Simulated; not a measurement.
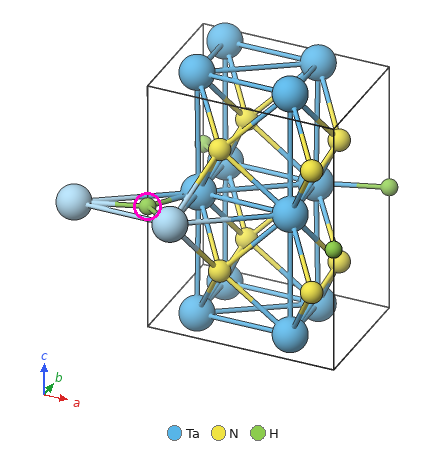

Structure drawing (ball-and-stick), viewed slightly off an axis. The simulation cell is outlined; an atom on or near a face, edge or corner is repeated at each equivalent position. The neighbours of the ringed atom that lie outside the box are added in fainter colours.

Size of the cell: a = 5.900 Å, b = 5.900 Å, c = 5.796 Å, α = 90.00°, β = 90.00°, γ = 120.00°.

The composition is Ta8HN8.

What are the neighbours of N?

Answer. Six Ta in a trigonal prismatic arrangement at about 2.2 to 2.3 Å.

What element is marked by the ring, and how is it coordinated?

Answer. It is the only hydrogen atom in the cell, bonded to three Ta in a trigonal planar arrangement at about 1.8 Å.

In how many dimensions do the bonds extend?

Answer. The bonds build a three-dimensional framework.

It derives from a structure as deposited in the Crystallography Open Database, repeated into a supercell with a point defect put in. Later steps of the study changed the cell or its atoms. It was the input of a calculation with the program.

Run time: the PBE path search behind this (17 atoms in its input) needed 10 min (wall time) on 4 threads of Arm Neoverse V2, with a peak memory of 2.6 GiB. The host was shared with other jobs. The program was a development build.
